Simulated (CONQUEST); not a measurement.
## Ag: 7 runs along one coordinate

System: Ag (Fm-3m, 2 atoms in the cell).
Method: Kohn-Sham DFT of a periodic cell, PBEsol, PseudoDojo NC PBEsol, no spin polarisation (CONQUEST 1.3).

The 7 runs differ only in the geometry, by an even scaling of the cell at fixed fractional positions. The structure derives from an entry of the Crystallography Open Database.

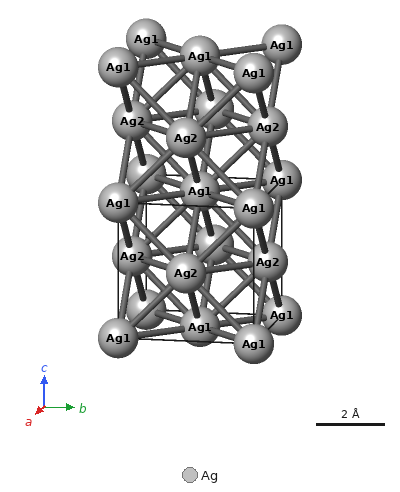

Figure 1. The structure of run 4 (ball-and-stick view of the cell 2 times as large as that of the calculation, set on its symmetry axes, repeated 1 × 1 × 2, seen slightly off an axis; atoms are numbered from 1 in the order of the input). An atom can appear more than once, as a periodic image.

### Input of run 4
```
IO.Title Ag
IO.Coordinates coords.dat
IO.FractionalAtomicCoords T
IO.Iprint 2
IO.Iprint_init 1
General.NumberOfSpecies 1
General.PseudopotentialType hamann
AtomMove.TypeOfRun static
AtomMove.FullStress T
Grid.PointsAlongX 32
Grid.PointsAlongY 32
Grid.PointsAlongZ 40
DM.SolutionMethod diagon
Diag.MPMesh T
Diag.GammaCentred T
Diag.MPMeshX 9
Diag.MPMeshY 9
Diag.MPMeshZ 7
Diag.kT 0.00183747
minE.SCTolerance 1e-6
SC.MaxIters 100
IO.AtomChargeOutput T
%block ChemicalSpeciesLabel
1 107.870 Ag
%endblock
```

Command:
```bash
OMP_NUM_THREADS=1 Conquest
```

Lattice vectors (Å) and fractional positions of run 4:
```
   2.888885    0.000000    0.000000
   0.000000    2.888885    0.000000
   0.000000    0.000000    4.085500
Ag  0.000000  0.000000  0.000000
Ag  0.500000  0.500000  0.500000
```

Run 2 has the same physical settings and fractional positions; its lattice vectors (Å) are:
```
   2.849841    0.000000    0.000000
   0.000000    2.849841    0.000000
   0.000000    0.000000    4.030284
```

### Results, with one run withheld

```csv
run,volume per atom (Å³),"free energy per atom, from the lowest run given (meV)",pressure (GPa)
1,16.025,12.65,6.33
2,16.366,?,?
3,16.707,0.00,0.39
4,17.048,1.27,−1.85
5,17.389,7.51,−3.52
6,17.730,16.27,−4.98
7,18.071,30.13,−7.50
```

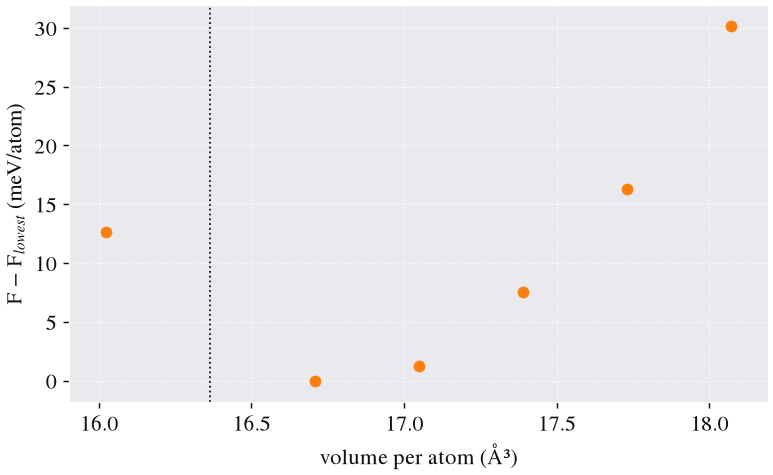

Figure 2. Free energy per atom of the runs given; the dotted line marks run 2.

Estimate the energy of run 2 from the others.

A cubic polynomial in V^(−2/3) (the Birch–Murnaghan form), fitted to the 6 runs given, misses them by at most 0.46 meV per atom. With x = V^(−2/3) − 0.15043 Å⁻², it reads F = 2.4749 − 2369.8 x + 5.5726e+05 x² − 5423.4 x³ (meV per atom). At run 2 it gives 3.66 meV per atom, and the run itself gives 2.81. The slope of the fit gives a pressure −dF/dV of 2.91 GPa there, and the run prints 2.74 GPa. The two needn't agree exactly: the fit is approximate, and the printed stress carries an error of its own. The fit has its minimum at 16.782 Å³ per atom, where V d²F/dV² gives 110 GPa: the bulk modulus at this level, since symmetry fixes the shape and the positions.

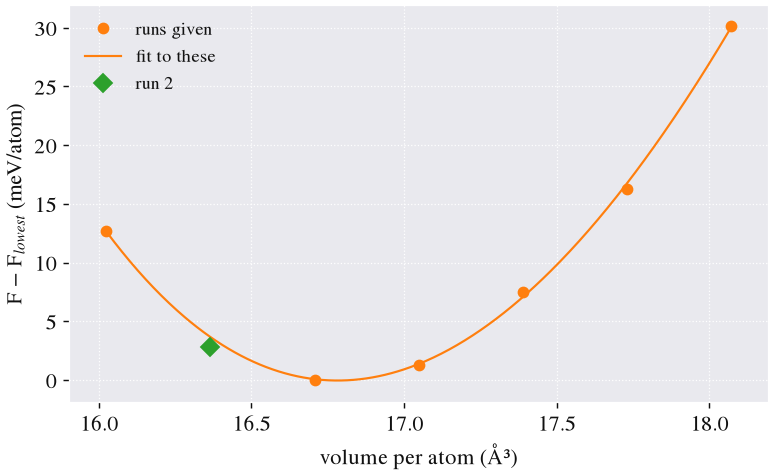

Figure 3. The fit and the withheld run.

### Some lines of the output (run 2)
```
[...]
          DFT Total Energy                 :      -309.745744241345335 Ha
          Free Energy (E-TS)               :      -309.780930774185663 Ha
          DFT Total Energy                 :      -309.779650786552054 Ha
          Free Energy (E-TS)               :      -309.780341963001263 Ha
          DFT Total Energy                 :      -309.780186883189458 Ha
          Free Energy (E-TS)               :      -309.780287439140523 Ha
          DFT Total Energy                 :      -309.780190585239438 Ha
          Free Energy (E-TS)               :      -309.780287623144261 Ha
          DFT Total Energy                 :      -309.780190929584251 Ha
          Free Energy (E-TS)               :      -309.780287507653441 Ha
          DFT Total Energy                 :      -309.780191199333672 Ha
      | Free Energy as E-TS      =      -309.780287507653441 Ha
      |* DFT total energy        =      -309.780191199333672 Ha
    force: Average pressure:      2.74228364 GPa
```

Notes: With a small basis of atomic orbitals these values can differ much from converged plane-wave results.

Cost: 7 timed runs behind this (PBEsol equation of state) took 99 s to 2.1 min of wall time each (median 1.8 min), on one thread of Intel Xeon Platinum 8259CL (Skylake/Cascade Lake). The hosts were shared with other jobs, which can slow a run.
